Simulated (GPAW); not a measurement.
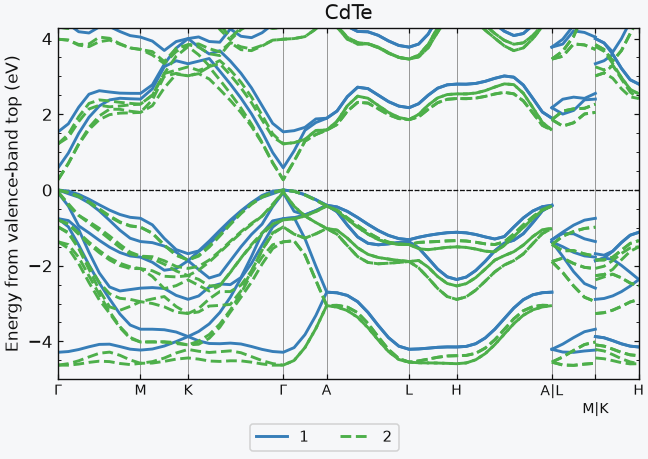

Band structures of wurtzite CdTe, space group P6_3mc, 4 atoms in the cell (a = 4.633 Å, c = 7.602 Å (hexagonal axes)), by two methods on the same cell. Each is counted from its own valence-band top.

Which curve is which? The methods: PBEsol+SOC, PBEsol.

Answer. 1 is PBEsol; 2 is PBEsol+SOC. PBEsol gives a gap of 0.59 eV along the path and PBEsol+SOC gives a gap of 0.27 eV along the path. Spin-orbit coupling splits levels that are degenerate without it.

Settings. PBEsol: PAW data sets generated in the run's folder for this functional, no spin polarisation, no spin-orbit coupling, 7×7×4 k mesh, 600 eV cutoff, Fermi-Dirac smearing of 0.05 eV (GPAW). PBEsol+SOC: PAW data sets generated in the run's folder for this functional, spin-orbit coupling, no magnetisation, 7×7×4 k mesh, 600 eV cutoff, Fermi-Dirac smearing of 0.05 eV (GPAW).

LDA, GGA and most meta-GGA functionals understate gaps. The usual form of CdTe is zincblende. PBEsol+SOC: spin-orbit coupling was added after a scalar SCF, so levels and gaps hold it while energy, forces, pressure and moments don't. PBEsol+SOC: this program's spin-orbit splittings come out too wide for heavy elements.

Timing: of two timed runs behind this (PBEsol band structure; inputs of 4 atoms), the shorter needed 4.4 min of wall time and the longer 4.5 min, on one thread of Arm Neoverse V1. The hosts were shared, so the times are rough.
